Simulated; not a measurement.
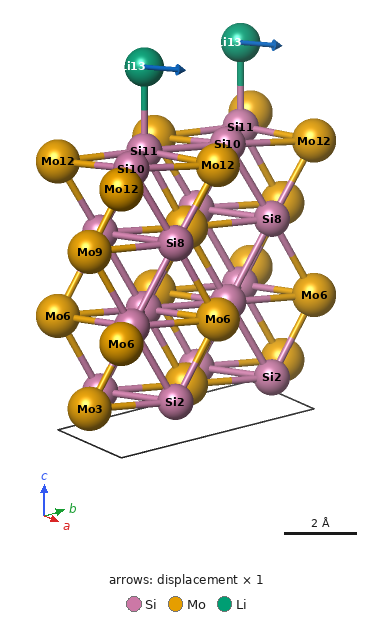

A constrained relaxation of a slab of composition LiSi$_{8}$Mo$_{4}$ (cut from the I4/mmm phase). The starting structure is drawn; blue arrows show the displacements, at their true length.

The picture is a ball-and-stick view of the 1 × 2 repeat of the cell, outlined in the plane, without the vacuum, seen slightly off an axis.

Case: Li put at a top Si site. The slab is the (1 1 0) face of Si2Mo with Li on it. 6 atoms are held fixed.

These are results of DFT PBEsol, scalar-relativistic, plane waves, PAW, not measurements.

Input file:
```yaml
crystal:
  lattice:
    - [4.5114405007, 0.0, 0.0]
    - [-2.2557202504, 3.9106920049, 0.0]
    - [0.0, 0.0, 25.7671607511]
  atoms:
    - { symbol: Si, position: [0.1649403352, 0.3298806704, 0.329877245] }
    - { symbol: Si, position: [0.8350596648, 0.6701193296, 0.329877245] }
    - { symbol: Mo, position: [0.5, 0.0, 0.329877245] }
    - { symbol: Si, position: [0.6649403352, 0.3298806704, 0.4174196899] }
    - { symbol: Si, position: [0.3350596648, 0.6701193296, 0.4174196899] }
    - { symbol: Mo, position: [0.0, 0.0, 0.4174196899] }
    - { symbol: Si, position: [0.1647593361, 0.3295186723, 0.5058003904] }
    - { symbol: Si, position: [0.8352406639, 0.6704813277, 0.5058003904] }
    - { symbol: Mo, position: [0.5, 0.0, 0.5039821498] }
    - { symbol: Si, position: [0.6626284283, 0.3252568565, 0.5924683855] }
    - { symbol: Si, position: [0.3373715717, 0.6747431435, 0.5924683855] }
    - { symbol: Mo, position: [0.0, 0.0, 0.5887365135] }
    - { symbol: Li, position: [0.3373715717, 0.6747431435, 0.6856101958] }
basis:
  ecutwfc: 420
kpoints:
  mp_grid: { grid: [9, 9, 1] }
hamiltonian:
  xc: pbesol
scf:
  occupations: { method: gaussian, width: 0.1 }
output:
  forces: true
  eigenvalues: true
  write_density: true
  write_potential: true
  elf: true
  volumetric_format: npy
relax:
  adjacent_minimum: "off"
  f_tol: 0.03
  max_steps: 70
  constraints: [{ sites: [0, 1, 2, 3, 4, 5] }]
efield:
  axis: 3
  dipole_correction: true
  ramp_width: 0.04
```

Launched with:
```bash
dft run input.yaml --threads 1 --pin off --max-ram 2560MiB --backend cpu --events-out ev --progress --plain --runs-dir out
```

### Which element moves most?

Lithium: up to 1.30 Å, against 0.03 Å for molybdenum.

### What did the optimiser do to the structure, and how much energy did it gain?

Over 8 accepted moves (9 points after the start) the energy falls by 0.231 eV per cell of the calculation. The largest force component left free by the constraints goes from 0.71 to 0.0083 eV/Å. 1 step only repeated the SCF at the same geometry. Li13 moves most: 1.30 Å at 81° to the normal (−c side). By element the largest moves are Li 1.30 Å, Mo 0.03 Å, Si 0.02 Å. The cell doesn't change. Some distances before and after: Si10–Li13 3.497 → 2.560 Å, Si11–Li13 2.400 → 2.565 Å, Si10–Si11 2.544 → 2.574 Å, Si7–Mo12 2.495 → 2.514 Å. Cost: 32 min on 1 thread of Intel(R) Xeon(R) Processor @ 2.50GHz (Skylake/Cascade Lake), with other jobs on the host, peak memory 0.91 GiB.

Limits of the set-up: the periodic images lie only 4.5 Å apart, so the values are limited by the cell's size.
